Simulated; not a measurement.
Start from this file.

```yaml
crystal:
  lattice:
    - [2.45600, 0.00000, 0.00000]
    - [1.22800, 2.12700, 0.00000]
    - [1.22800, 0.00000, 3.34800]
  atoms:
    - { symbol: C, position: [0.22041, 0.38321, 0.08961] }
    - { symbol: C, position: [0.77959, 0.61679, 0.91039] }
```

**What crystal do these data define?**

The element is carbon. Its lattice is primitive triclinic, its space group P-1 (No. 2). The cell holds two atoms. Counting atoms within bonding range gives coordination numbers of C 3.

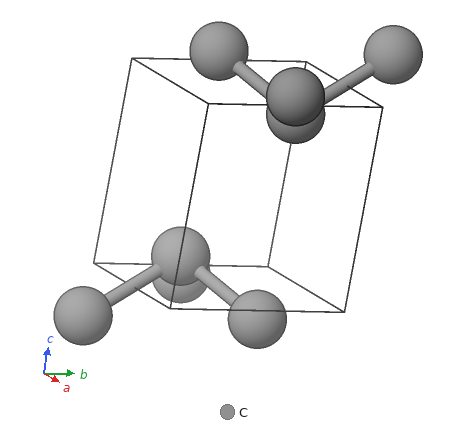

Ball-and-stick drawing of the structure, looking slightly off an axis. Thin lines show the conventional unit cell, with boundary atoms drawn in all their periodic places. Atoms outside the box are added where they are bonded to one inside. Colours: carbon grey.

The structure comes from a structure as deposited in the Crystallography Open Database. The cell was then strained or its atoms displaced on purpose. It went into a calculation with the program.

At this level of theory the cell isn't at rest (compressed, at 7 GPa and force components up to 7.8 eV/Å), so its distances can differ from those at equilibrium, the more so the softer the solid.

The PBEsol single point behind this (2 atoms in its input) took 27 s (wall time) on one thread of Intel Xeon at 2.5 GHz (Skylake/Cascade Lake), with a peak memory of 0.52 GiB. Launch command: `dft run input.yaml --threads 1 --pin off --max-ram 2560MiB --backend cpu --events-out ev --progress --plain --runs-dir out`. The host was shared, and the program was a development build.
